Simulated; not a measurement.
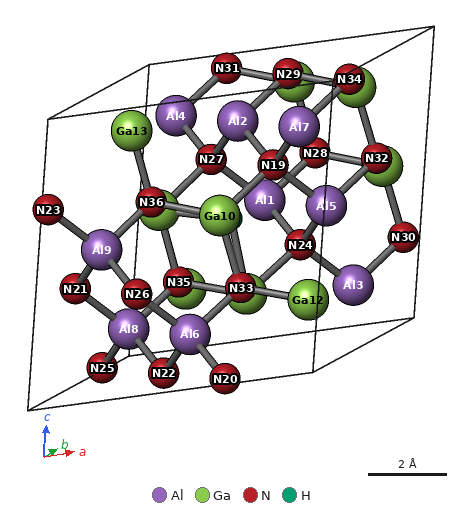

A defect cell of composition Al9Ga9HN18 (cell charge −1), before the relaxation. A ball-and-stick model of the cell of the calculation (origin shifted), seen slightly off an axis.

Case: H interstitial, charge -1, atoms relaxed at the host's cell.

Theory: DFT PBE, scalar-relativistic, plane waves, PAW.

Set-up: plane-wave cutoff 420 eV; k-point mesh 3 × 3 × 3; occupations gaussian; smearing width 0.01 eV; no spin polarisation; atoms relaxed in a fixed cell; force threshold 0.025 eV/Å; at most 45 steps.

```
CELL_PARAMETERS angstrom
4.75833 2.74722 -5.14278
0.00000 -5.49445 -5.14278
-4.75833 2.74722 -5.14278
ATOMIC_POSITIONS crystal
Al 0.00076 0.00254 0.00076
Al 0.00077 0.66800 0.33530
Al 0.33501 0.00223 0.66578
Al 0.66578 0.00223 0.33501
Al 0.33530 0.66800 0.00077
Al 0.00005 0.33309 0.66588
Al 0.33500 0.33301 0.33500
Al 0.66588 0.66729 0.66588
Al 0.66588 0.33309 0.00005
Ga 0.05555 0.39222 0.05555
Ga 0.05653 0.05700 0.38975
Ga 0.39028 0.39029 0.72306
Ga 0.72306 0.39029 0.39028
Ga 0.38975 0.05700 0.05653
Ga 0.05554 0.72276 0.72493
Ga 0.38977 0.72378 0.38977
Ga 0.72308 0.05749 0.72308
Ga 0.72493 0.72276 0.05554
N 0.18796 0.51856 0.18796
N 0.18530 0.18511 0.51790
N 0.51816 0.51884 0.85161
N 0.85161 0.51884 0.51816
N 0.51790 0.18511 0.18530
N 0.18795 0.85517 0.85134
N 0.51789 0.85253 0.51789
N 0.85160 0.18538 0.85160
N 0.85134 0.85517 0.18795
N 0.12423 0.12589 0.12423
N 0.12425 0.79148 0.45864
N 0.45784 0.12507 0.79071
N 0.79071 0.12507 0.45784
N 0.45864 0.79148 0.12425
N 0.12551 0.45493 0.78770
N 0.45783 0.45795 0.45783
N 0.78770 0.79273 0.78770
N 0.78770 0.45493 0.12551
H 0.00068 0.66795 0.00068
```

Q: What does the optimiser find from here?

A: The atom that moves furthest is H37 (0.18 Å along [−1 −1 −1]). By element the largest moves are H 0.18 Å, Ga 0.11 Å, N 0.07 Å, Al 0.03 Å. The lattice vectors keep their values. Some distances before and after: Ga10–H37 2.007 → 1.826 Å, Ga10–N28 1.957 → 2.029 Å, Al3–N24 1.911 → 1.880 Å, Al6–N33 1.898 → 1.868 Å. Bond angles that change, for instance: Ga10–N33–Ga15 106.5° → 97.2°, N28–Ga10–N33 107.8° → 103.2°, N19–Ga10–N33 111.2° → 115.1°. The energy falls by 0.654 eV per cell of the calculation in 4 geometry steps. Largest force component: 1.8 eV/Å at the start, 0.016 eV/Å at the end.

History of the run:

```tsv
step	E − E(0), meV/atom	largest force component, eV/Å
0	0.00	1.7595
1	-15.56	0.5467
2	-16.44	0.4870
3	-17.62	0.0991
4	-17.67	0.0164
```

The end point in the same view:

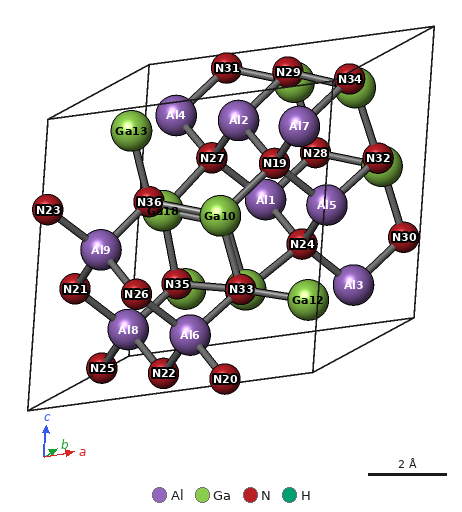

Limits of the set-up: the periodic images lie only 7.5 Å apart, so the values are limited by the cell's size; the cell is charged, on a uniform background, and energies carry no finite-size correction.

Time and hardware: a run of the PBE relaxation behind this (37 atoms in its input) took 3.3 min on 4 threads of Arm Neoverse V2, with a peak memory of 1.7 GiB. The command was `dft run input.yaml --threads 4 --pin off --max-ram 8192MiB --backend cpu --events-out ev --progress --plain --runs-dir out`. The machine was shared with other jobs. The program was a development build.
